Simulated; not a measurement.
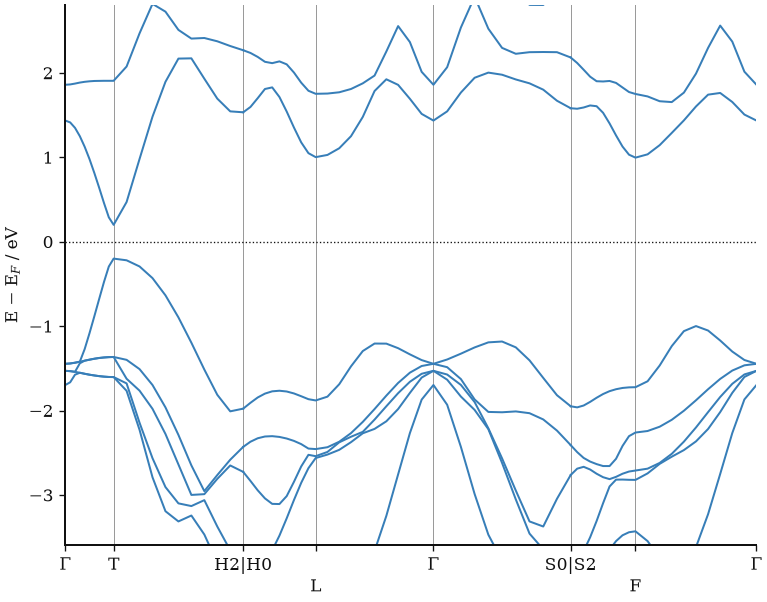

Band structure. Energies are counted from the Fermi level.

**Which system does the plot belong to?**
A. InSe, space group R3m (No. 160), 4 atoms in the primitive cell, relaxed with r2SCAN+rVV10 (a = 4.021 Å, c = 25.232 Å (hexagonal axes)); PBE
B. N, space group Pa-3, 8 atoms in the cell (cubic a = 5.561 Å); PBEsol
C. Bi2S2O, space group P4/nmm (No. 129), 10 atoms in the cell, relaxed with r2SCAN+rVV10 (a = 3.949 Å, c = 13.908 Å (tetragonal axes)); PBE

A. The material is gapped. The gap along this path is 0.40 eV and direct: both edges lie at T. The top valence level at T is a single band, not degenerate (spin aside). The top valence band spans 1.8 eV and the lowest conduction band 2.0 eV. A rhombohedral lattice: the path Γ–T–H2|H0–L–Γ–S0|S2–F–Γ runs through the special points of its Brillouin zone.

PBE, built-in PAW set, no spin polarisation, no spin-orbit coupling, 8×8×8 k mesh, 420 eV cutoff, Fermi-Dirac smearing of 0.02 eV.

Spin-orbit coupling is left out, which matters for In and Se. LDA, GGA and most meta-GGA functionals understate gaps. In reduced coordinates of the cell that was run, L is (0.5, 0, 0) and F is (0.5, 0.5, 0).

Wall times: PBEsol band structure (8 atoms), 5.5 s on 4 threads; PBE band structure (2 runs, 4 to 10 atoms), 11 to 36 s each on 2 to 4 threads. They ran on Arm Neoverse V1 (where recorded). Each time covers all that its run computed. Some hosts were shared, so the times are rough. The program was a development build.
